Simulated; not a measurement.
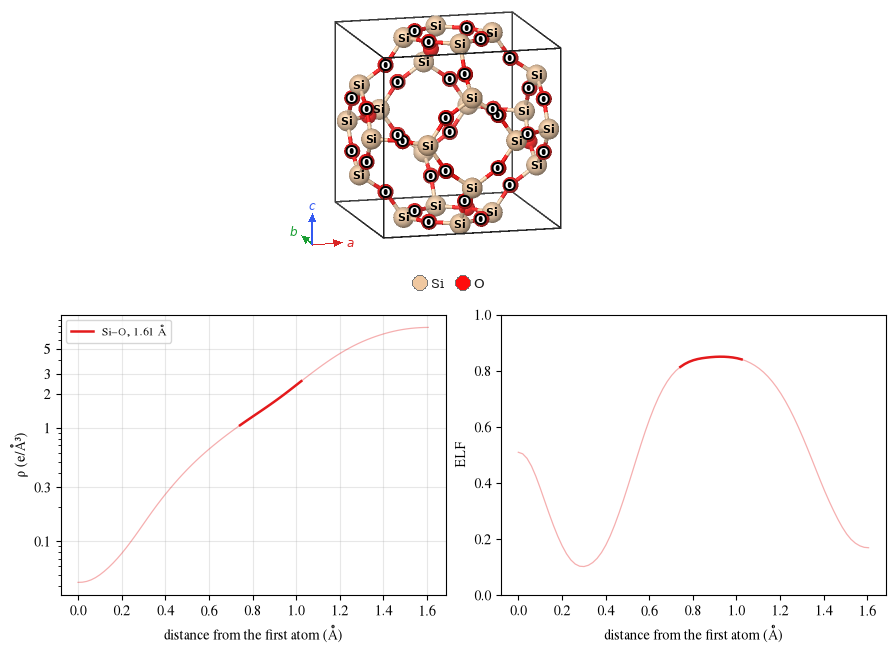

SiO2. Valence charge density (pseudo) and ELF along straight lines between neighbouring atoms. Thin, pale parts lie inside the atomic spheres. The structure is drawn too.

Space group Im-3m; a cell that goes back to a database of computed crystals (as listed there, or changed since), not necessarily the ambient phase.

All numbers below come from DFT, r2SCAN, plane-wave PAW, default files, scalar-relativistic.

Core electrons are frozen (PAW), and the valence fields are smoothed inside the atomic spheres.

The calculation's input:

```
crystal:
  lattice:
    - [-4.469619345, 4.469619345, 4.469619345]
    - [4.469619345, -4.469619345, 4.469619345]
    - [4.469619345, 4.469619345, -4.469619345]
  atoms:
    - { symbol: Si, position: [0.5, 0.25, 0.75] }
    - { symbol: Si, position: [0.5, 0.75, 0.25] }
    - { symbol: Si, position: [0.25, 0.75, 0.5] }
    - { symbol: Si, position: [0.75, 0.25, 0.5] }
    - { symbol: Si, position: [0.25, 0.5, 0.75] }
    - { symbol: Si, position: [0.75, 0.5, 0.25] }
    - { symbol: O, position: [0.35252394, 0.0, 0.64747606] }
    - { symbol: O, position: [0.64747606, 0.64747606, 0.29495212] }
    - { symbol: O, position: [0.35252394, 0.64747606, 0.0] }
    - { symbol: O, position: [0.35252394, 0.70504788, 0.35252394] }
    - { symbol: O, position: [0.64747606, 0.29495212, 0.64747606] }
    - { symbol: O, position: [0.0, 0.35252394, 0.64747606] }
    - { symbol: O, position: [0.70504788, 0.35252394, 0.35252394] }
    - { symbol: O, position: [0.64747606, 0.35252394, 0.0] }
    - { symbol: O, position: [0.0, 0.64747606, 0.35252394] }
    - { symbol: O, position: [0.29495212, 0.64747606, 0.64747606] }
    - { symbol: O, position: [0.35252394, 0.35252394, 0.70504788] }
    - { symbol: O, position: [0.64747606, 0.0, 0.35252394] }
kpoints:
  mp_grid: { grid: [4, 4, 4] }
scf:
  occupations: { method: fermi_dirac, width: 0.02 }
hamiltonian:
  xc: r2scan
  pseudopotentials: { kind: paw }
output:
  forces: true
  stress: true
  populations: true
  efg: { quadrupole_moments_barn: { O: -0.02558 }, contact_densities: true }
  write_density: true
  write_potential: true
  elf: true
  volumetric_format: npy
```

Command:

```sh
dft run input.yaml --threads 1 --pin off --max-ram 2560MiB --backend cpu --events-out ev --progress --plain --runs-dir out
```

Below, planes, directions and counts refer to the conventional cell (a = 8.94 Å, b = 8.94 Å, c = 8.94 Å, α = 90.00°, β = 90.00°, γ = 90.00°).

Q: What can be read from the curves?

A: Si–O (1.61 Å): ρ is about 1.3 e/Å³ halfway; the ELF peaks at about 0.85 between the atoms, as expected for a polar covalent bond.

Cost: a run of the calculation behind this (18 atoms in its input) needed 40 s (wall time) on one thread of Intel Xeon Platinum 8488C (Sapphire Rapids). The host was shared, and the program was a development build.
